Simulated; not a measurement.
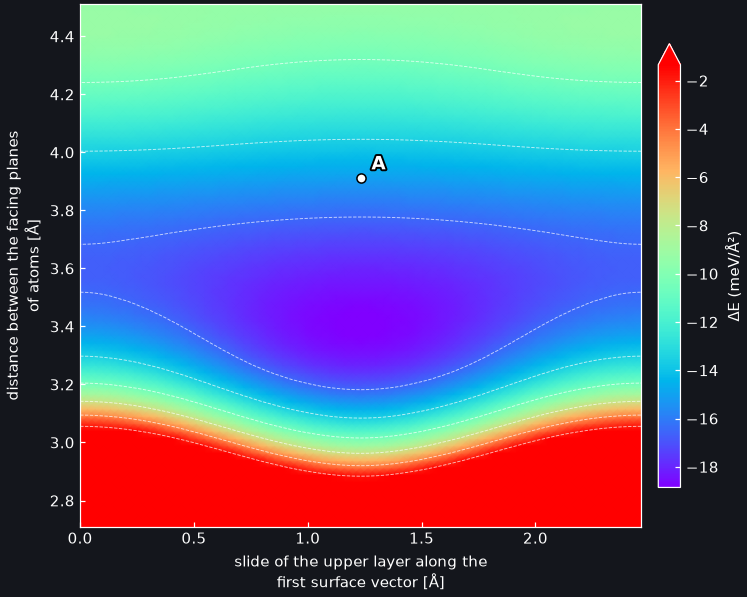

A bilayer of two C sheets (4 atoms in the cell). 
- The upper layer of a bilayer is slid along a line and lifted, both layers rigid.
- The first coordinate is: slide of the upper layer along the first surface vector, from C3 above C1; the second: distance between the facing planes of atoms.
- The scan uses a 6 × 6 grid; 24 points were computed and 12 follow by symmetry.
- Points are written as (first, second).
- Energies: meV/Å², counted from the two layers apart.
- Method: DFT PBE+D3(BJ), scalar-relativistic, plane waves, PAW. Settings: cutoff 420 eV, k-mesh 15×15×1, gaussian smearing 0.1 eV, no spin polarisation.

The picture shows a smooth colour map with a few white contour lines, one colour for all values above the top of the scale, the point A. Between grid points the surface is interpolated.

### Is A at rest? If not, where is it pushed?

A, at (1.23 Å, 3.91 Å), is not a stationary point. The computed force is nearly zero along the first coordinate and 11 meV/Å² for each Å towards smaller values of the second coordinate.

PAW datasets: the set soft_1.

The run behind this (4 atoms in its input) took 5.3 min of wall time on one thread of Arm Neoverse N1. Launch command: `dft run input.yaml --threads 1 --pin off --max-ram 3072MiB --backend cpu --events-out ev --progress --plain --runs-dir out`. The host was shared, so the time is rough. The program was a development build.
